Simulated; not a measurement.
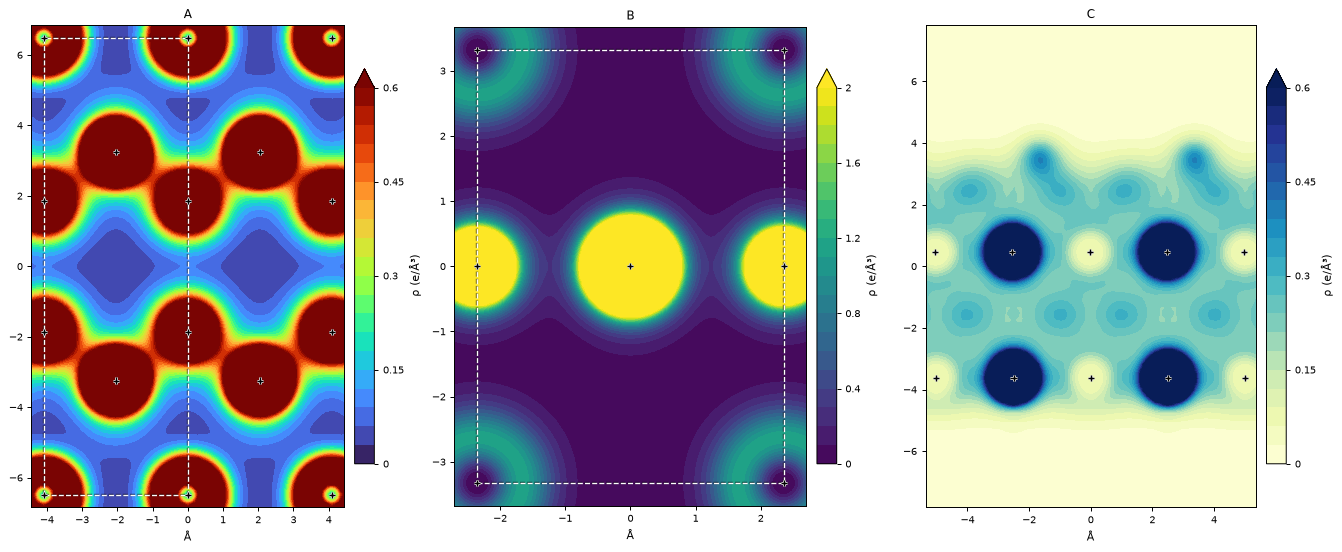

The valence charge density (pseudo) of 3 systems, each on a plane through atoms (crosses mark nuclei in the plane).

Method: DFT PBE, scalar-relativistic, plane waves, PAW.

System 1: BaAs$_{2}$Rh$_{2}$, the (010) plane of the conventional cell. Space group I4/mmm; a structure from a database of computed crystals, not necessarily the ambient phase; computed without spin polarisation.

```xyz
10
Lattice="4.0866 0.0000 0.0000 0.0000 4.0866 0.0000 0.0000 0.0000 12.9735" Properties=species:S:1:pos:R:3 pbc="T T T"
Ba    0.0000    0.0000    0.0000
Ba    2.0433    2.0433    6.4868
As    0.0000    0.0000    4.6236
As    2.0433    2.0433   11.1104
As    2.0433    2.0433    1.8631
As    0.0000    0.0000    8.3499
Rh    0.0000    2.0433    3.2434
Rh    2.0433    0.0000    9.7301
Rh    2.0433    0.0000    3.2434
Rh    0.0000    2.0433    9.7301
```

System 2: Al$_{4}$Ni$_{4}$H (slab), the (11̄0) plane of the calculation cell, a cut from vacuum to vacuum. Relaxed with some atoms held in place (force components of up to 0.6 eV/Å remain on those); computed without spin polarisation.

```yaml
crystal:
  lattice:
    - [2.89308, 0.00000, 0.00000]
    - [0.00000, 4.09144, 0.00000]
    - [0.00000, 0.00000, 25.13716]
  atoms:
    - { symbol: Al, position: [0.00000, 0.50000, 0.33814] }
    - { symbol: Ni, position: [0.50000, 0.00000, 0.33814] }
    - { symbol: Al, position: [0.00000, 0.00000, 0.41953] }
    - { symbol: Ni, position: [0.50000, 0.50000, 0.41953] }
    - { symbol: Al, position: [0.00038, 0.49092, 0.50028] }
    - { symbol: Ni, position: [0.50021, 0.98807, 0.50078] }
    - { symbol: Al, position: [0.00048, 0.00883, 0.58402] }
    - { symbol: Ni, position: [0.50106, 0.50624, 0.57880] }
    - { symbol: H, position: [0.50631, 0.25118, 0.62583] }
```

System 3: CsCdF$_{3}$, the (101̄) plane of the conventional cell. Space group Pm-3m; a structure from a database of computed crystals, not necessarily the ambient phase; changed on purpose from its base cell (volume × 1.10); computed pressure about −4 GPa in this cell.

```
CELL_PARAMETERS angstrom
4.70014 0.00000 0.00000
0.00000 4.70014 0.00000
0.00000 0.00000 4.70014
ATOMIC_POSITIONS crystal
Cs 0.00000 0.00000 0.00000
Cd 0.50000 0.50000 0.50000
F 0.00000 0.50000 0.50000
F 0.50000 0.00000 0.50000
F 0.50000 0.50000 0.00000
```

Match each panel to its system.

Panel A is system 1, BaAs$_{2}$Rh$_{2}$: the plane holds Ba, As and Rh. As–Rh (2.47 Å): the density is about 0.53 e/Å³ at the midpoint. Panel B is system 3, CsCdF$_{3}$: the plane holds Cs, Cd and F. Cd–F (2.35 Å): ρ is about 0.31 e/Å³ halfway. Panel C is system 2, Al$_{4}$Ni$_{4}$H: the plane holds Al and Ni.

Wall-clock times: PBE single point (5 atoms), 4.1 s on 2 threads of Arm Neoverse N1; PBE cell relaxation (5 atoms), 6.2 min on 2 threads of AMD EPYC (Zen 3); PBE relaxation (9 atoms), 8 min on one thread of Intel Xeon Platinum 8488C (Sapphire Rapids). Launch command of the longest: `dft run input.yaml --threads 1 --pin off --max-ram 2560MiB --backend cpu --events-out ev --progress --plain --runs-dir out`. The times give a sense of scale, and aren't a controlled comparison. The hosts were shared, so the times are rough. The program was a development build.
